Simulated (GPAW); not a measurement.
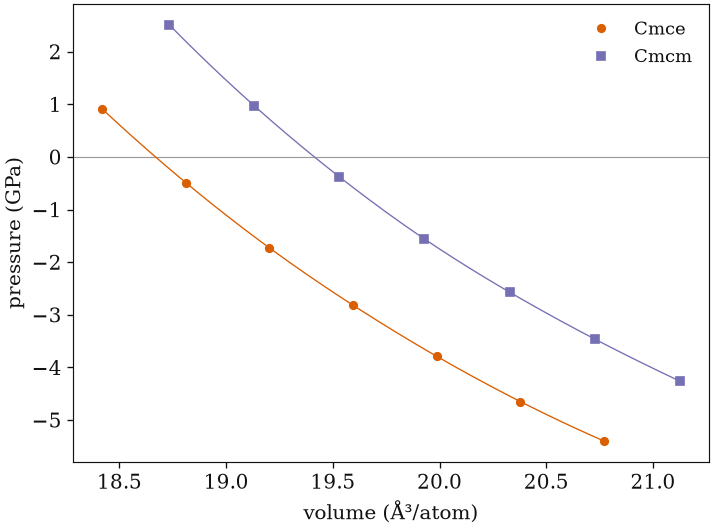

The figure shows the pressure against volume, with one curve for each structure, for Ga.

Calculation (GPAW 26.7.0): PAW DFT in plane waves, on a grid or in atomic orbitals, no spin polarisation; energies at scaled volumes of the given cell, shape and fractions fixed, counted from the fit's minimum, third-order Birch-Murnaghan fit. Level: LDA.

- k mesh: 6×6×5
- occupations: Fermi–Dirac
- smearing width: 0.05 eV
- potentials: GPAW PAW data sets (gpaw data 1.2.1)
- wave cutoff: 600 eV

**Order the curves by fitted equilibrium volume, smallest first.**

Cmce 18.670, Cmcm 19.414 Å³/atom.

**Order the curves by fitted bulk modulus, smallest first.**

Cmcm 63.8, Cmce 65.5 GPa.

**For Cmce: read off the course of the pressure.**

It falls from 0.91 GPa at volume 18.42 Å³/atom to −5.40 GPa at 20.77 Å³/atom, and changes sign near 18.67 Å³/atom.

**For Cmcm: read off the course of the pressure.**

It falls from 2.51 GPa at volume 18.73 Å³/atom to −4.26 GPa at 21.13 Å³/atom, and changes sign near 19.42 Å³/atom.

Limits of the calculation: the atomic fractions, and in a volume scan the shape, are frozen while scaling, which makes layered, chain and framework solids too stiff.

Run times: two timed runs behind this (LDA equation of state; inputs of 4 atoms) needed 2.1 min of wall time each, on one thread of Intel Xeon 6975P-C (Granite Rapids). The hosts were shared with other jobs.
